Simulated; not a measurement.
The input:

```yaml
crystal:
  lattice:
    - [3.145, -2.25, 0.0]
    - [3.145, 2.25, 0.0]
    - [0.0, 0.0, 8.21]
  atoms:
    - { symbol: Cl, position: [0.37, 0.63, 0.4] }
    - { symbol: Cl, position: [0.13, 0.87, 0.9] }
    - { symbol: Cl, position: [0.63, 0.37, 0.6] }
    - { symbol: Cl, position: [0.87, 0.13, 0.1] }
kpoints:
  mp_grid: { grid: [7, 7, 4] }
  band_path:
    path:
      - [0.0, 0.0, 0.0]
      - [0.3779569104, -0.3779569104, 0.0]
      - [0.0, -0.5, 0.0]
      - [0.0, -0.5, -0.5]
      - [0.3779569104, -0.3779569104, -0.5]
      - [0.0, 0.0, -0.5]
      - [0.0, 0.0, 0.0]
      - [-0.5, -0.5, 0.0]
    npoints: 8
scf:
  occupations: { method: fermi_dirac, width: 0.05 }
hamiltonian:
  xc: r2scan
  pseudopotentials: { kind: all_electron, lapw: { basis_error: 0.002 } }
output:
  forces: true
  stress: true
  eigenvalues: true
```

System: Cl, space group Cmce (No. 64), 4 atoms in the primitive cell.

Computed with an electronic-structure code: r2SCAN, all-electron LAPW, no spin polarisation, no spin-orbit coupling, 7×7×4 k mesh, Fermi-Dirac smearing of 0.05 eV.

What will the band structure and density of states look like? The path is Γ–X–S–R–A–Z–Γ–Y.

The material is gapped. The gap along this path is 2.86 eV and indirect, from the valence-band top at R to the conduction-band bottom between Γ and X; the smallest direct gap is 2.92 eV, between Γ and X. At Γ the lowest conduction band lies only 0.01 eV higher. At Y the top valence band lies only 0.01 eV lower. Two bands meet at the valence-band top at R: it is doubly degenerate (spin aside). The top valence band spans 0.4 eV and the lowest conduction band 0.4 eV. The direct gaps are 3.18 eV at Z, 3.00 eV at X and 3.47 eV at A.

LDA, GGA and most meta-GGA functionals understate gaps. In reduced coordinates of the cell that was run, X is (0.378, −0.378, 0), S is (0, −0.5, 0), R is (0, −0.5, −0.5), A is (0.378, −0.378, −0.5), Z is (0, 0, −0.5) and Y is (−0.5, −0.5, 0).

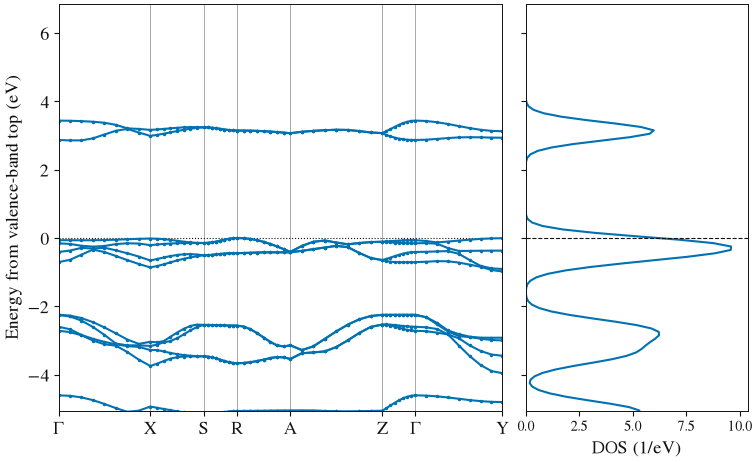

Band structure and density of states. Energies are counted from the top of the valence band. The path runs straight from each named point to the next. The DOS curve is built from the levels of the k mesh with Gaussians 0.55 eV wide, which also blur the band edges; ripples of that width can come from the mesh.

The r2SCAN band structure behind this (4 atoms in its input) took 47 s of wall time on 2 threads of AMD EPYC 7R43 (Zen 3), with a peak memory of 0.5 GiB. The command was `dft run input.yaml --threads 2 --pin off --max-ram 8192MiB --backend cpu --events-out ev --progress --plain --runs-dir out`. The host was shared, so the time is rough. The program was a development build.
